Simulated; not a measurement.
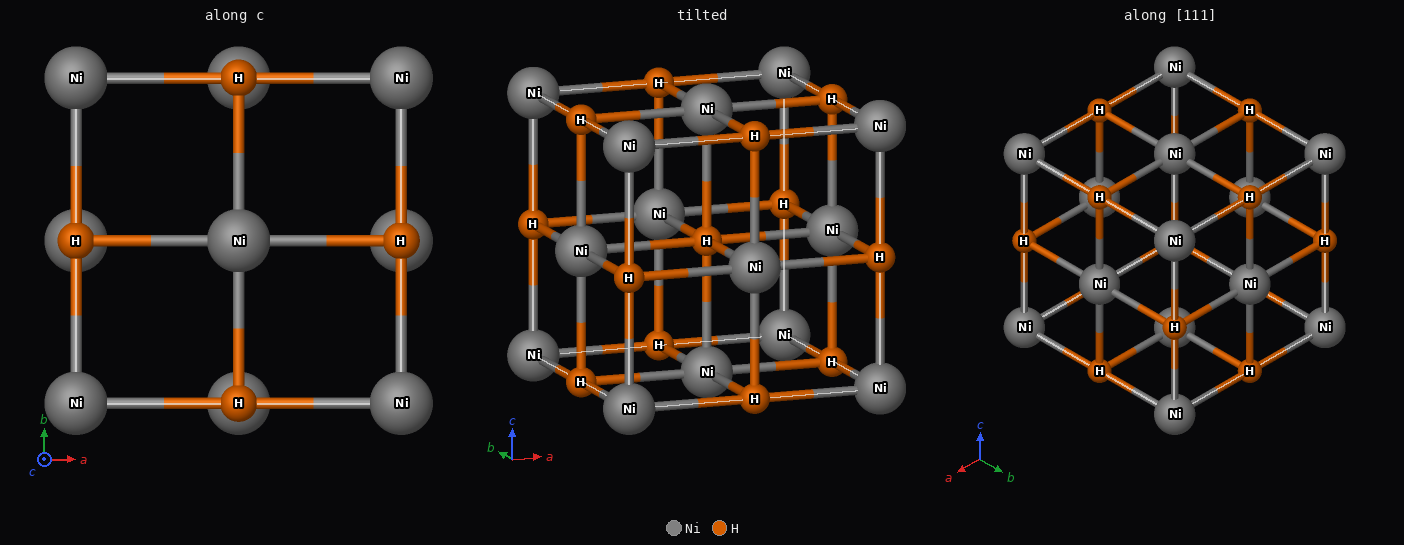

View along the c axis, slightly off an axis and along [111], drawn as a ball-and-stick model. Lines trace the edges of the conventional unit cell.

Edges and angles: a = 3.677 Å, b = 3.677 Å, c = 3.677 Å, α = 90.00°, β = 90.00°, γ = 90.00°.

Q: What is the formula unit?

A: NiH. The cell holds 4 Ni, 4 H, counting shared atoms by their share.

Q: Give the crystal system and centring.

A: Face-centred cubic.

Q: Which prototype does it follow?

A: Rock salt (NaCl type).

Q: What is H bonded to?

A: Each H has six Ni in an octahedral arrangement at about 1.8 Å.

Q: What extended units do the bonds make?

A: The bonds build a three-dimensional framework.

It goes back to a structure listed in the Materials Project. Earlier steps of the study may have refined or changed the cell and positions. A calculation with the program used it as input.

At this level of theory the cell isn't at rest (compressed, at 8 GPa), so its distances can differ from those at equilibrium, the more so the softer the solid.

Run time: the PBE single point behind this (2 atoms in its input) took 1.6 s (wall time) on one thread of Arm Neoverse V2, with a peak memory of 0.25 GiB. The host was shared with other jobs. The program was a development build.
